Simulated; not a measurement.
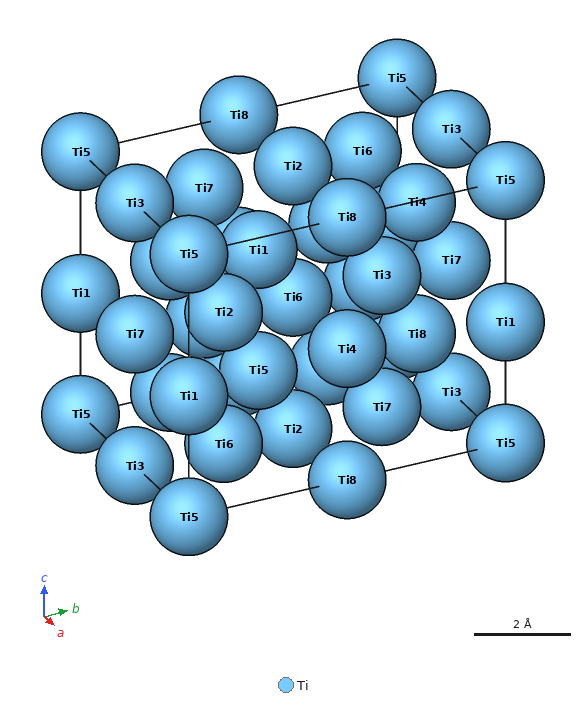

The structure as given in the input (spheres-only view of the cell 3 times as large as that of the calculation, set on its symmetry axes, seen slightly off an axis; atoms are numbered from 1 in the order of the input). An atom can appear more than once, as a periodic image.

## What a change does: single-point calculation on Ti

System: Ti (R3m, 8 atoms in the cell).
Method of the first run: DFT r2SCAN, scalar-relativistic, plane waves, PAW, no spin polarisation.

The structure derives from an entry of the Crystallography Open Database. Text and figures count atoms from 1; the logs count them from 0 in places.

**The input, the first run**
```yaml
crystal:
  lattice:
    - [3.282, 3.282, -3.282]
    - [3.282, -3.282, 3.282]
    - [-3.282, -3.282, -3.282]
  atoms:
    - { symbol: Ti, position: [0.0, 0.0, 0.4604193143] }
    - { symbol: Ti, position: [0.5, 0.0, 0.5] }
    - { symbol: Ti, position: [0.0, 0.5, 0.5] }
    - { symbol: Ti, position: [0.5, 0.5, 0.5] }
    - { symbol: Ti, position: [0.0, 0.0, 0.0] }
    - { symbol: Ti, position: [0.5, 0.0, 0.0] }
    - { symbol: Ti, position: [0.0, 0.5, 0.0] }
    - { symbol: Ti, position: [0.5, 0.5, 0.0] }
basis:
  ecutwfc: 500
kpoints:
  mp_grid: { grid: [10, 10, 10] }
hamiltonian:
  xc: r2scan
scf:
  occupations: { method: gaussian, width: 0.15 }
output:
  forces: true
  stress: true
  eigenvalues: true
```

Command:
```bash
dft run input.yaml --threads 2 --pin off --max-ram 5120MiB --backend cpu --events-out ev --progress --plain --runs-dir out
```

Hardware: 2 threads of Intel Xeon (Granite Rapids), 32 GiB of memory available, shared host.

**Output, shortened to warnings, some set-up lines, iterations and results (the first run)**
```
Basis set: ecut = 500 eV, 3559 PW (Γ), exchange–correlation on 180×180×180 points (64 copies of the dense FFT grid, shifted against one another)
Symmetry: 6 space group operations
k-points: 116 of 1000 (time reversal used)
Initial density: superposition of atomic densities (neutral atoms: chi_scale 0, normalization atom), corrected by the library's trained network
[...]
SCF iter   1: F=—  HF=-20033.728282 eV  |F-HF|=—  |Δ(HF+E_count)|=         —  Δρ=1.46e-2  dr2=2.66e-1  dr2_τ=5.18e-2  ethr=1.77e-3  ⟨swp⟩=5.5  Hψ=26958  notcnv=0
SCF iter   2: F=—  HF=-20033.882194 eV  |F-HF|=—  |Δ(HF+E_count)|=   1.54e-1  Δρ=5.32e-3  dr2=3.85e-2  dr2_τ=2.91e-3  ethr=2.77e-4  ⟨swp⟩=2.0  Hψ=13431  notcnv=0  defer=86
SCF iter   3: F=—  HF=-20033.884194 eV  |F-HF|=—  |Δ(HF+E_count)|=   2.00e-3  Δρ=4.02e-3  dr2=4.33e-2  dr2_τ=1.95e-3  ethr=4.01e-5  ⟨swp⟩=2.0  Hψ=8557  notcnv=0  defer=86
SCF iter   4: F=—  HF=-20033.883698 eV  |F-HF|=—  |Δ(HF+E_count)|=   4.96e-4  Δρ=2.39e-3  dr2=1.25e-2  dr2_τ=6.84e-4  ethr=4.01e-5  ⟨swp⟩=2.0  Hψ=8183  notcnv=0  defer=86
SCF iter   5: F=—  HF=-20033.884828 eV  |F-HF|=—  |Δ(HF+E_count)|=   1.13e-3  Δρ=1.35e-3  dr2=3.27e-3  dr2_τ=1.34e-4  ethr=1.31e-5  ⟨swp⟩=2.0  Hψ=7386  notcnv=0  defer=86
SCF iter   6: F=—  HF=-20033.884925 eV  |F-HF|=—  |Δ(HF+E_count)|=   9.65e-5  Δρ=4.36e-4  dr2=2.38e-4  dr2_τ=7.45e-6  ethr=3.40e-6  ⟨swp⟩=2.0  Hψ=8146  notcnv=0  defer=86
SCF iter   7: F=—  HF=-20033.885011 eV  |F-HF|=—  |Δ(HF+E_count)|=   8.67e-5  Δρ=1.50e-4  dr2=5.31e-5  dr2_τ=2.10e-6  ethr=2.48e-7  ⟨swp⟩=2.7  Hψ=12130  notcnv=0  defer=86
SCF iter   8: F=—  HF=-20033.885104 eV  |F-HF|=—  |Δ(HF+E_count)|=   9.32e-5  Δρ=1.65e-4  dr2=7.74e-5  dr2_τ=3.03e-6  ethr=5.53e-8  ⟨swp⟩=2.0  Hψ=8460  notcnv=0  defer=86
SCF iter   9: F=—  HF=-20033.885106 eV  |F-HF|=—  |Δ(HF+E_count)|=   1.64e-6  Δρ=3.52e-5  dr2=2.56e-6  dr2_τ=7.80e-8  ethr=5.53e-8  ⟨swp⟩=2.0  Hψ=7772  notcnv=0  defer=86
SCF iter  10: F=—  HF=-20033.885107 eV  |F-HF|=—  |Δ(HF+E_count)|=   4.97e-7  Δρ=1.02e-5  dr2=2.61e-7  dr2_τ=5.63e-9  ethr=2.66e-9  ⟨swp⟩=2.0  Hψ=8473  notcnv=0  defer=86
SCF iter  11: F=-20033.885107 eV  HF=-20033.885107 eV  |F-HF|=1.20e-8  |Δ(HF+E_count)|=   8.46e-9  Δρ=2.92e-6  dr2=1.84e-8  dr2_τ=2.57e-10  ethr=1.04e-10  ⟨swp⟩=9.0  Hψ=22245 …
SCF 1 converged in 11 iterations: F = -20033.885107 eV  dr2 = 1.84e-8
SCF converged after 11 iterations
Free energy (F): -20033.885107 eV
Harris-Foulkes:  -20033.885107 eV  (|F-HF|=1.20e-8)
Internal energy: -20033.693937 eV  (E = F + TS)
E sigma→0 (E₀):  -20033.789522 eV
Entropy (-TS):   -0.191170 eV (-23.896 meV/atom)
Fermi energy:    12.859129 eV
--- Per-component energies (eV) ---
  E_band       = -1390.402028
  E_kinetic    = 2176.800124
  E_local      = -6575.399238  (includes V_loc(G=0)·N_el)
  E_nonlocal   = 60.329648
  E_hartree    = 2687.735032
  E_xc         = -740.838774
  E_vxc        = -1059.061349  (∫ρ·V_xc dr)
  E_paw        = -8454.217710  (= ΣΔE_a)
  E_vpaw       = -1441.570308  (= ΣTr[D̂ρ^β])
  E_aug_tail   = 0.000766  (compensation charges beyond the density's cutoff)
  E_vtau       = 73.037262  (kinetic-family band-sum trace: ∫τ·v_τ [+ j·A + Jᵃ·Aᵃ] dr)
  E_ewald      = -9186.076128
  E_core_change = -2.027657  (= ΣΔE_core)
  E_smearing   = -0.191170  (= −TS)
  E_closure    = -0.000000  (closes the sum)
  Σ components = -20033.885107   (vs F -20033.885107, Δ=0.00e0)
--- Forces (eV/Å), atoms counted from 1 ---
  atom   1  Ti    -0.31769855    -0.31769855    -0.31769855
  atom   2  Ti     0.15638748     0.15638748    -0.16811929
  atom   3  Ti     0.15638748    -0.16811929     0.15638748
  atom   4  Ti    -0.27910492    -0.00165153    -0.00165153
  atom   5  Ti     0.45544020     0.45544020     0.45544020
  atom   6  Ti    -0.00165153    -0.00165153    -0.27910492
  atom   7  Ti    -0.00165153    -0.27910492    -0.00165153
  atom   8  Ti    -0.16811929     0.15638748     0.15638748
  max |Σ_I F_I| component: 1.07e-5 eV/Å
--- Stress (GPa, compression-positive) ---
       -2.627902       0.353333       0.353333
        0.353333      -2.627902       0.353333
        0.353333       0.353333      -2.627902
  P = ⅓ Tr σ = -2.6279 GPa (-26.279 kbar)
```

The second run used a changed input.

**The two runs side by side**

| quantity | the first run | the second run |
| --- | --- | --- |
| outcome | converged | converged |
| free energy per atom (eV) | −2504.2356 | −2504.2288 |
| energy per atom, smearing taken to zero (eV) | −2504.2237 | −2504.2174 |
| gap on the mesh (eV) | 0.00 | 0.00 |
| pressure (GPa) | −2.63 | −2.48 |
| largest force (eV/Å) | 0.789 | 1.071 |
| SCF iterations | 11 | 11 |
| irreducible k-points | 116 | 116 |
| plane waves at Γ | 3559 | 3559 |
| wall time (shared host) | 43 s | 43 s |

What was changed in the input?

The change (lines with − go, lines with + come):
```diff
-    - { symbol: Ti, position: [0.0, 0.0, 0.4604193143] }
+    - { symbol: Ti, position: [0.0, 0.0, 0.5527742476] }
```

With the same functional and potentials, the second run lies 6.8 meV per atom higher. The largest force goes from 0.789 to 1.071 eV/Å. The number of SCF iterations is the same.

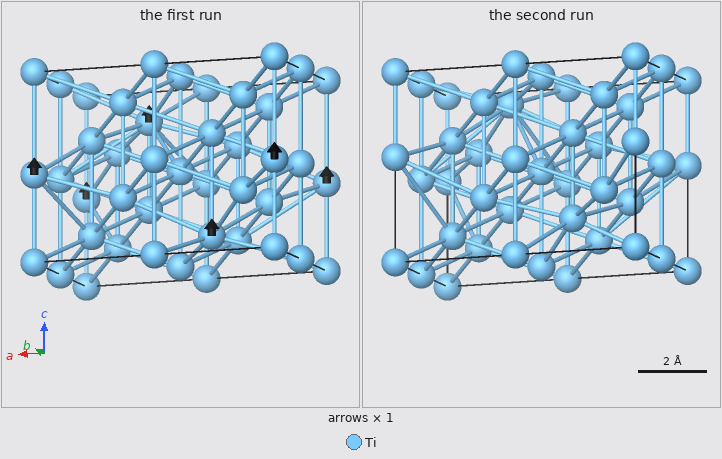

The two input geometries at one scale (ball-and-stick view of the cell 3 times as large as that of the calculation, set on its symmetry axes, seen at an oblique angle). The black arrows on the first give the shifts of the atoms relative to the cell, at true length. The largest move is that of a Ti atom, 0.52 Å. The cell doesn't change. Among the contacts that change: Ti–Ti 3.067 → 2.542 Å, Ti–Ti 2.617 → 3.142 Å, Ti–Ti 3.157 → 3.464 Å, Ti–Ti 2.775 → 2.956 Å.

**Output, shortened to warnings, some set-up lines, iterations and results (the second run)**
```
Basis set: ecut = 500 eV, 3559 PW (Γ), exchange–correlation on 180×180×180 points (64 copies of the dense FFT grid, shifted against one another)
Symmetry: 6 space group operations
k-points: 116 of 1000 (time reversal used)
Initial density: superposition of atomic densities (neutral atoms: chi_scale 0, normalization atom), corrected by the library's trained network
[...]
SCF iter   1: F=—  HF=-20033.666727 eV  |F-HF|=—  |Δ(HF+E_count)|=         —  Δρ=1.47e-2  dr2=2.71e-1  dr2_τ=5.32e-2  ethr=1.77e-3  ⟨swp⟩=5.6  Hψ=27237  notcnv=0
SCF iter   2: F=—  HF=-20033.827705 eV  |F-HF|=—  |Δ(HF+E_count)|=   1.61e-1  Δρ=5.77e-3  dr2=4.74e-2  dr2_τ=3.31e-3  ethr=2.82e-4  ⟨swp⟩=2.0  Hψ=13438  notcnv=0  defer=91
SCF iter   3: F=—  HF=-20033.831442 eV  |F-HF|=—  |Δ(HF+E_count)|=   3.74e-3  Δρ=5.37e-3  dr2=8.18e-2  dr2_τ=3.46e-3  ethr=4.93e-5  ⟨swp⟩=2.0  Hψ=9332  notcnv=0  defer=91
SCF iter   4: F=—  HF=-20033.828237 eV  |F-HF|=—  |Δ(HF+E_count)|=   3.20e-3  Δρ=2.28e-3  dr2=8.84e-3  dr2_τ=6.18e-4  ethr=4.93e-5  ⟨swp⟩=2.0  Hψ=8267  notcnv=0  defer=91
SCF iter   5: F=—  HF=-20033.830365 eV  |F-HF|=—  |Δ(HF+E_count)|=   2.13e-3  Δρ=1.72e-3  dr2=6.54e-3  dr2_τ=3.07e-4  ethr=9.21e-6  ⟨swp⟩=2.0  Hψ=8464  notcnv=0  defer=91
SCF iter   6: F=—  HF=-20033.830176 eV  |F-HF|=—  |Δ(HF+E_count)|=   1.89e-4  Δρ=4.50e-4  dr2=2.97e-4  dr2_τ=1.17e-5  ethr=6.81e-6  ⟨swp⟩=2.0  Hψ=8096  notcnv=0  defer=91
SCF iter   7: F=—  HF=-20033.830264 eV  |F-HF|=—  |Δ(HF+E_count)|=   8.72e-5  Δρ=3.14e-4  dr2=2.66e-4  dr2_τ=1.10e-5  ethr=3.10e-7  ⟨swp⟩=2.0  Hψ=8561  notcnv=0  defer=91
SCF iter   8: F=—  HF=-20033.830249 eV  |F-HF|=—  |Δ(HF+E_count)|=   1.49e-5  Δρ=1.49e-4  dr2=2.60e-5  dr2_τ=1.85e-6  ethr=2.77e-7  ⟨swp⟩=2.0  Hψ=8131  notcnv=0  defer=91
SCF iter   9: F=—  HF=-20033.830341 eV  |F-HF|=—  |Δ(HF+E_count)|=   9.21e-5  Δρ=3.32e-5  dr2=1.34e-6  dr2_τ=1.36e-7  ethr=2.71e-8  ⟨swp⟩=3.0  Hψ=14326  notcnv=0  defer=91
SCF iter  10: F=—  HF=-20033.830342 eV  |F-HF|=—  |Δ(HF+E_count)|=   8.34e-7  Δρ=9.79e-6  dr2=1.61e-7  dr2_τ=9.94e-9  ethr=1.40e-9  ⟨swp⟩=2.1  Hψ=8854  notcnv=0  defer=91
SCF iter  11: F=-20033.830342 eV  HF=-20033.830342 eV  |F-HF|=9.53e-9  |Δ(HF+E_count)|=   4.07e-8  Δρ=3.33e-6  dr2=2.00e-8  dr2_τ=3.10e-10  ethr=1.04e-10  ⟨swp⟩=8.9  Hψ=22088 …
SCF 1 converged in 11 iterations: F = -20033.830342 eV  dr2 = 2.00e-8
SCF converged after 11 iterations
Free energy (F): -20033.830342 eV
Harris-Foulkes:  -20033.830342 eV  (|F-HF|=9.53e-9)
Internal energy: -20033.647283 eV  (E = F + TS)
E sigma→0 (E₀):  -20033.738812 eV
Entropy (-TS):   -0.183059 eV (-22.882 meV/atom)
Fermi energy:    12.858405 eV
--- Per-component energies (eV) ---
  E_band       = -1390.609042
  E_kinetic    = 2177.292225
  E_local      = -6592.747043  (includes V_loc(G=0)·N_el)
  E_nonlocal   = 60.542738
  E_hartree    = 2696.188466
  E_xc         = -740.949797
  E_vxc        = -1059.251780  (∫ρ·V_xc dr)
  E_paw        = -8454.399054  (= ΣΔE_a)
  E_vpaw       = -1441.876998  (= ΣTr[D̂ρ^β])
  E_aug_tail   = 0.000777  (compensation charges beyond the density's cutoff)
  E_vtau       = 73.064044  (kinetic-family band-sum trace: ∫τ·v_τ [+ j·A + Jᵃ·Aᵃ] dr)
  E_ewald      = -9177.547938
  E_core_change = -2.027657  (= ΣΔE_core)
  E_smearing   = -0.183059  (= −TS)
  E_closure    = 0.000000  (closes the sum)
  Σ components = -20033.830342   (vs F -20033.830342, Δ=0.00e0)
--- Forces (eV/Å), atoms counted from 1 ---
  atom   1  Ti     0.53486670     0.53486670     0.53486670
  atom   2  Ti    -0.22969803    -0.22969803     0.21190015
  atom   3  Ti    -0.22969803     0.21190015    -0.22969803
  atom   4  Ti     0.32248208     0.00413127     0.00413127
  atom   5  Ti    -0.61810835    -0.61810835    -0.61810835
  atom   6  Ti     0.00413127     0.00413127     0.32248208
  atom   7  Ti     0.00413127     0.32248208     0.00413127
  atom   8  Ti     0.21190015    -0.22969803    -0.22969803
  max |Σ_I F_I| component: 7.07e-6 eV/Å
--- Stress (GPa, compression-positive) ---
       -2.479462       0.536916       0.536916
        0.536916      -2.479462       0.536916
        0.536916       0.536916      -2.479462
  P = ⅓ Tr σ = -2.4795 GPa (-24.795 kbar)
```
